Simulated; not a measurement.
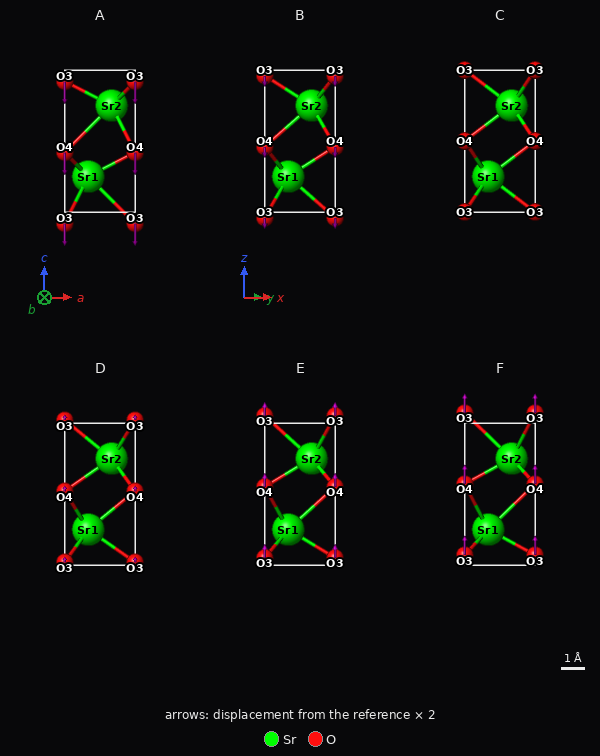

Frames of a one-coordinate scan of a crystal of SrO (P6_3/mmc). Style: ball-and-stick. Shown: the cell of the calculation, along the b axis. Purple arrows: displacements from the reference.

Theory: DFT LDA, scalar-relativistic, plane waves, PAW. Settings: plane-wave cutoff 420 eV; k-point mesh 9 × 9 × 4; occupations gaussian; smearing width 0.05 eV; no spin polarisation. Energies (free energies at the smearing named) are counted from the cell as listed in its source, which wasn't relaxed.

> Which coordinate changes from frame to frame?

The whole O sublattice is shifted rigidly, along Cartesian [0 0 1], all else fixed. In the frames the displacement is −0.50 Å (A), −0.25 Å (B), 0.00 Å (C), 0.125 Å (D), 0.3125 Å (E), 0.4375 Å (F). Their energies are 546 meV/cell, 116 meV/cell, 0 meV/cell, 27 meV/cell, 188 meV/cell, 400 meV/cell.

Timing: 9 of the runs behind this (LDA single point; inputs of 4 atoms) needed 2.5 to 3.8 s of wall time each (median 3.5 s), on one thread (processor not recorded). The program was a development build.
